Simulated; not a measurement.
Consider this structure.

```xyz
12
Lattice="5.5825 0.0000 0.0000 0.0000 5.5825 0.0000 0.0000 0.0000 4.7875" Properties=species:S:1:pos:R:3 pbc="T T T"
B     0.0000    0.0000    1.1969
B     0.0000    0.0000    3.5906
W     0.9521    3.7434    0.0000
W     1.8392    0.9521    0.0000
W     1.8392    4.6304    2.3937
W     0.9521    1.8392    2.3937
B     2.7913    2.7913    3.5906
B     2.7913    2.7913    1.1969
W     3.7434    0.9521    2.3937
W     4.6304    3.7434    2.3937
W     4.6304    1.8392    0.0000
W     3.7434    4.6304    0.0000
```

Q: Summarise the structure in words.

A: Its composition is BW2. Its lattice is body-centred tetragonal, its space group I4/mcm (No. 140). One cell contains 4 B, 8 W, 12 atoms in all.

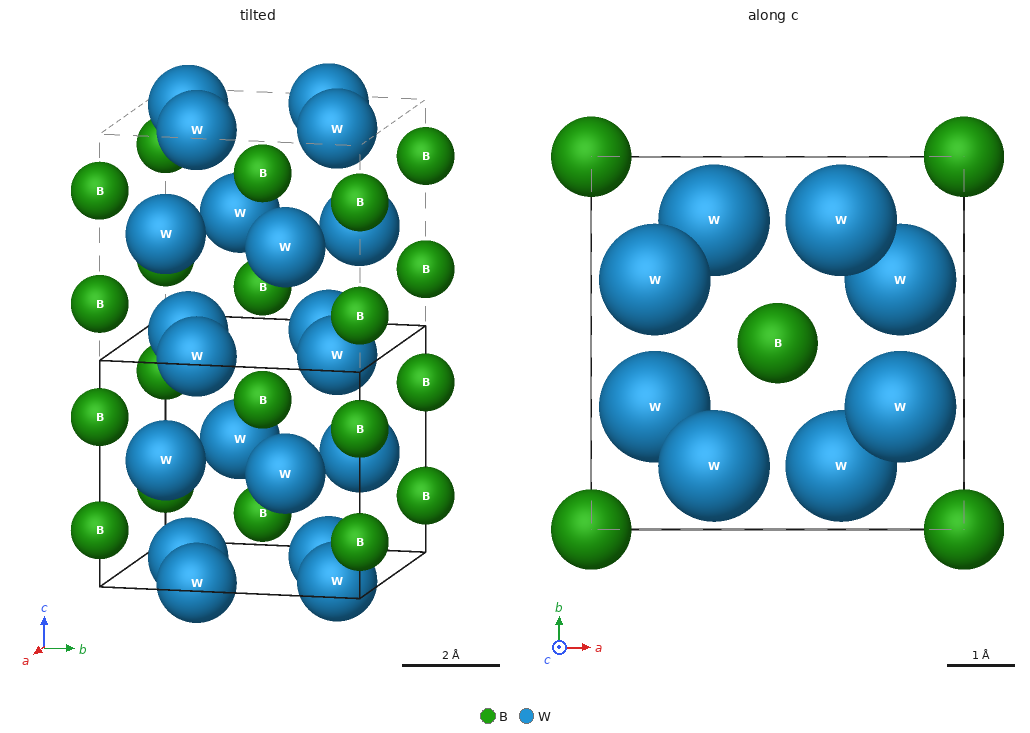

Structure drawing (spheres-only), viewed slightly off an axis and along the c axis. A 1×1×2 array of cells is drawn; the conventional unit cell has the solid edges.

The structure comes from a structure as deposited in the Crystallography Open Database. Earlier steps of the study, as a rule a relaxation of our own, may have changed the cell and positions, so they can lie some per cent off the listed ones. It was the input of a calculation with the program.

Time and hardware: the PBE single point behind this (6 atoms in its input) needed 28 s on 4 threads of Arm Neoverse V2, with a peak memory of 0.63 GiB. Launch command: `dft run input.yaml --threads 4 --pin off --max-ram 7168MiB --backend cpu --events-out ev --progress --plain --runs-dir out`. The host was shared, so the time is rough. The program was a development build.
